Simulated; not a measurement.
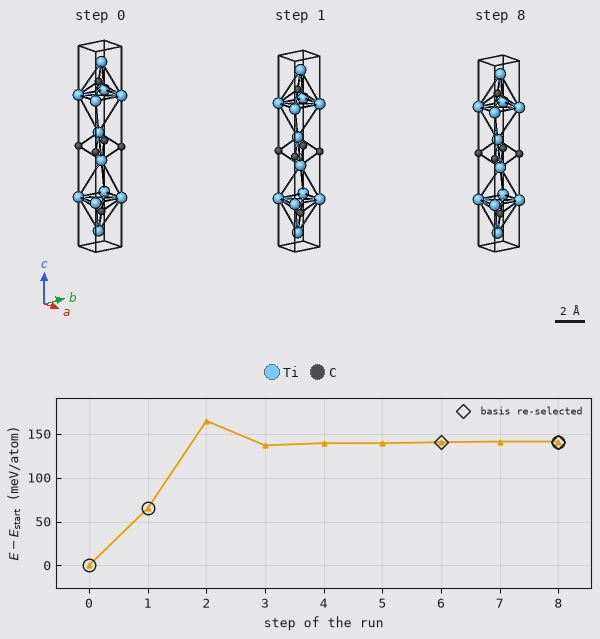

Frames of a relaxation of solid Ti2C (set up in R-3m), marked on the history of the run. Style: ball-and-stick. Shown: the conventional cell (3 times the calculation's cell), slightly off an axis. Lengths and directions refer to the drawn axes.

The run lets cell and atoms move.

Computed with Kohn-Sham DFT of a periodic cell, PBEsol, built-in PAW.

Input
```yaml
crystal:
  lattice:
    - [1.540698181, 0.8895225095, 4.8137698526]
    - [-1.540698181, 0.8895225095, 4.8137698526]
    - [0.0, -1.7790450191, 4.8137698526]
  atoms:
    - { symbol: Ti, position: [0.75450217, 0.75450217, 0.75450217] }
    - { symbol: Ti, position: [0.24549783, 0.24549783, 0.24549783] }
    - { symbol: C, position: [0.5, 0.5, 0.5] }
hamiltonian:
  xc: pbesol
  pseudopotentials: { kind: paw }
kpoints:
  mp_grid: { grid: [10, 10, 10] }
scf:
  occupations: { method: fermi_dirac, width: 0.05 }
output:
  forces: true
  stress: true
  eigenvalues: true
relax:
  f_tol: 0.01
  max_steps: 40
  cell: { stress_tol: 0.05, p_target: 30.0 }
```

Launched with:
```bash
dft run input.yaml --threads 2 --pin off --max-ram 5632MiB --backend cpu --events-out ev --progress --plain --runs-dir out
```

**What happens along the run?**

The largest moves relative to the cell, 0.074 Å, are those of Ti atoms. C stays in place. The drawn cell changes as follows: a = b 3.081 → 2.927 Å (−5.0 %), c 14.441 → 13.401 Å (−7.2 %); the volume changes by −16.3 %. Among the contacts that change: Ti–Ti 3.099 → 2.779 Å, Ti–Ti 3.081 → 2.927 Å, C–Ti 2.112 → 2.033 Å, Ti–Ti 2.889 → 2.823 Å. The space group stays R-3m (No. 166). The energy rises by 141 meV per atom in 6 accepted moves (8 points after the start). With the target pressure of 30 GPa, the enthalpy E + pV changes by −260 meV per atom. The largest force component goes from 0.19 to under 0.0001 eV/Å. The pressure goes from −4.64 to 30.00 GPa. At 2 points the geometry stayed and the basis and grid were re-selected for the new cell (energy shift of 1.1 meV per atom at most each time). The run took 46 s on 2 threads of Intel(R) Xeon(R) Processor @ 2.50GHz (Skylake/Cascade Lake), with other jobs on the host, peak memory 0.42 GiB. From step 0 to 1: Ti atoms move most (0.07 Å), volume −12.4 %, energy +65.0 meV per atom. From step 1 to 8: volume −4.4 %, energy +76.2 meV per atom.
